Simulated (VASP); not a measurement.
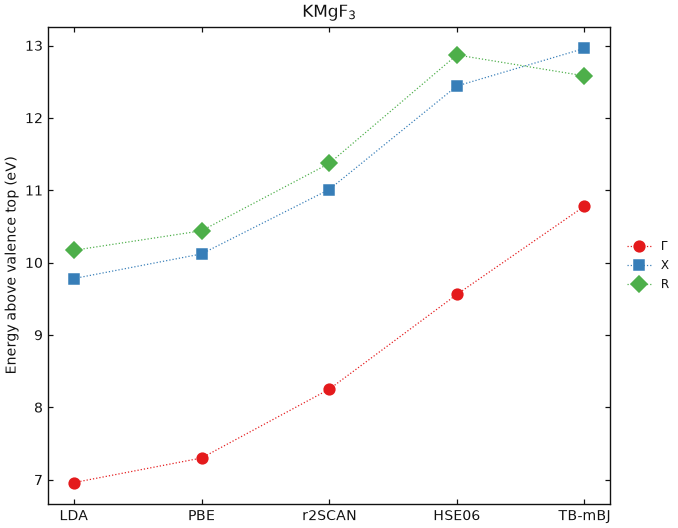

Lowest conduction level at each named k point, counted from the valence-band top at R, by several methods on one cell of cubic perovskite-type KMgF$_{3}$, space group Pm-3m, 5 atoms in the cell; cubic a = 3.986 Å. All runs are without spin-orbit coupling and carry no moments.

```csv
method,program,Γ (eV),X (eV),R (eV)
LDA,VASP,6.96,9.78,10.17
PBE,VASP,7.30,10.12,10.44
r2SCAN,VASP,8.25,11.01,11.37
HSE06,VASP,9.56,12.44,12.87
TB-mBJ,VASP,10.78,12.96,12.58
```

What does G0W0@PBE give? It was run as: PBE, VASP PAW PBE potentials, release 64 (K_sv_GW, Mg_GW, F_GW), 4×4×4 k mesh, 500 eV cutoff, Gaussian smearing of 0.01 eV (VASP), G0W0 with GW iterations 1, cutoff of the response function 150 eV, frequency points 50 and empty bands 264.

It starts from PBE, whose row gives 7.30 eV at Γ. G0W0@PBE gives 11.38 eV at Γ, 14.56 eV at X and 15.23 eV at R, which is +4.08 eV from PBE at Γ.

Does G0W0@PBE shift these levels rigidly from PBE?

The shifts are +4.08 eV at Γ, +4.44 eV at X and +4.79 eV at R, and at points that aren't plotted +5.07 eV (M): over the named points that both runs hold, a spread of 0.99 eV on a mean of 4.60 eV, so one shift doesn't describe them.

How do the methods rank at Γ?

From low to high: LDA 6.96, PBE 7.30, r2SCAN 8.25, HSE06 9.56, TB-mBJ 10.78, G0W0@PBE 11.38 eV.

Settings. LDA: VASP PAW LDA potentials, release 64 (K_sv, Mg, F), 8×8×8 k mesh, 520 eV cutoff, Gaussian smearing of 0.02 eV (VASP 6.6.1). PBE: VASP PAW PBE potentials, release 64 (K_sv, Mg, F), 8×8×8 k mesh, 520 eV cutoff, Gaussian smearing of 0.02 eV (VASP 6.6.1). r2SCAN: VASP PAW PBE potentials, release 64 (K_sv, Mg, F), 8×8×8 k mesh, 520 eV cutoff, Gaussian smearing of 0.02 eV (VASP). HSE06: VASP PAW PBE potentials, release 64 (K_sv, Mg, F), 4×4×4 k mesh, 520 eV cutoff, Gaussian smearing of 0.02 eV (VASP 6.6.1). TB-mBJ: VASP PAW PBE potentials, release 64 (K_sv, Mg, F), 8×8×8 k mesh, 520 eV cutoff, Gaussian smearing of 0.02 eV (VASP 6.6.1).

These are six of the 10 methods that were run on this cell. LDA, GGA and most meta-GGA functionals understate gaps. r2SCAN, HSE06 and TB-mBJ: the PAW data sets were made with another functional. TB-mBJ: this is a model potential built to give gaps, with no total energy. G0W0@PBE: bands, screening cutoff and mesh are small and nothing is extrapolated, so the quasiparticle values aren't converged. The GW values are at finite bands, cutoffs and mesh, short of the basis limit.

Timing: 6 timed runs behind this (inputs of 5 atoms) took 58 s to 5 min of wall time each (median 2.7 min), on 2 to 4 MPI ranks of various Intel Xeon processors. Of these: PBE band structure, 58 s on 2 MPI ranks; LDA band structure, 59 s on 2 MPI ranks; r2SCAN band structure, 2.4 min on 2 MPI ranks; TB-mBJ band structure, 2.9 min on 2 MPI ranks; HSE06 band structure, 5 min on 4 MPI ranks. Launch command of the longest: `mpirun -np 4 vasp_std > vasp.out`. The times give a sense of scale, and aren't a controlled comparison. The hosts were shared with other jobs.
